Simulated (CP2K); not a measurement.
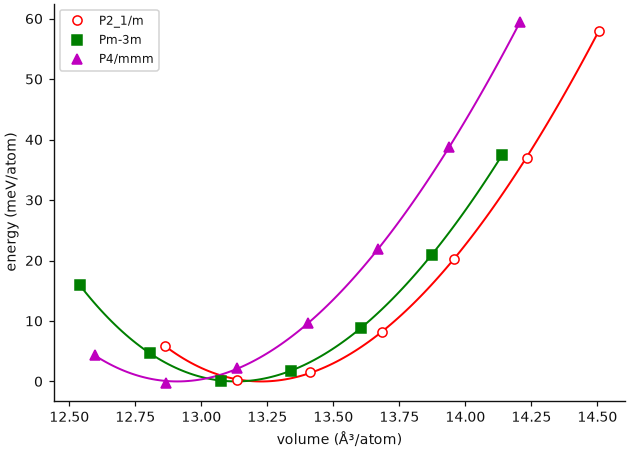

Method: DFT in Gaussian orbitals with a plane-wave density, collinear spins; energies at scaled volumes of the given cell, shape and fractions fixed, counted from the fit's minimum, third-order Birch-Murnaghan fit (CP2K 2026.2). Level: PBEsol, collinear spin.

occupations Fermi–Dirac; smearing width 0.05 eV; potentials GTH PBE with UZH TZVP basis (short range sets on d metals); density cutoff 8163 eV.

Figure. Energy against volume, with one curve for each structure, for TiNi. Each energy curve has its own zero, so the curves don't rank the structures.

Settings that differ: P2_1/m: k mesh 9×7×6; Pm-3m: k mesh 9×9×9; P4/mmm: k mesh 10×10×8.

The fitted equilibrium volumes, smallest first, are P4/mmm 12.909, Pm-3m 13.131, P2_1/m 13.227 Å³/atom. The fitted bulk moduli, smallest first, are P4/mmm 174.2, Pm-3m 176.6, P2_1/m 177.7 GPa.

Keep in mind: the atomic fractions, and in a volume scan the shape, are frozen while scaling, which makes layered, chain and framework solids too stiff.

Time and hardware: 3 timed runs behind this (PBEsol equation of state; inputs of 2 to 4 atoms) took 14 to 17 min of wall time each, on 1 to 3 threads of Arm Neoverse V1 or Arm Neoverse V2. The hosts were shared with other jobs.
